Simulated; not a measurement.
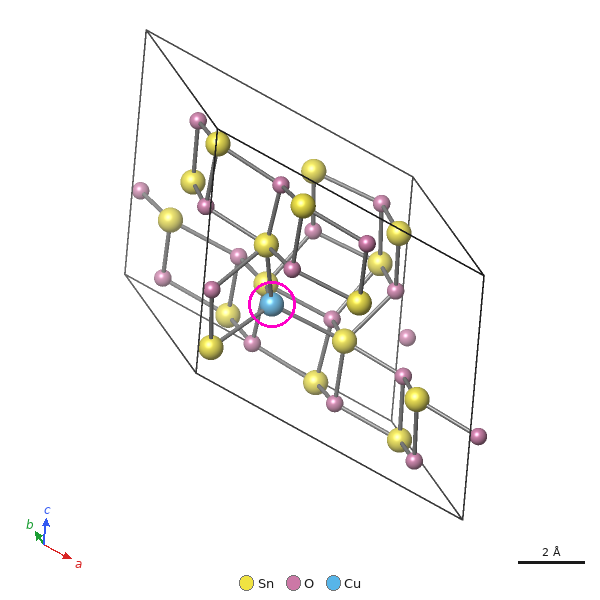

Crystal structure, ball-and-stick style, seen slightly off an axis. The wireframe shows the supercell. The host is SnO, in a cell of 32 sites, and the cell is neutral. A ring marks the defect's site.

**What defect is present?**

An interstitial copper atom. It is bonded to four Sn in a distorted tetrahedral arrangement at about 2.5 Å.

Computational set-up: DFT PBE, scalar-relativistic, plane waves, PAW, a basis cut at 420 eV, a 3×3×3 sampling of the Brillouin zone, Gaussian smearing of 0.02 eV, collinear spins.

**Does a spin moment come with the defect?**

No net moment in this solution.

The atoms were relaxed in the host's cell with the program, DFT PBE, scalar-relativistic, plane waves, PAW.

Cost: the PBE relaxation behind this (33 atoms in its input) took 6.2 min of wall time on 4 threads of Intel Xeon 6975P-C (Granite Rapids), with a peak memory of 3.1 GiB. The machine was shared with other jobs. The program was a development build.
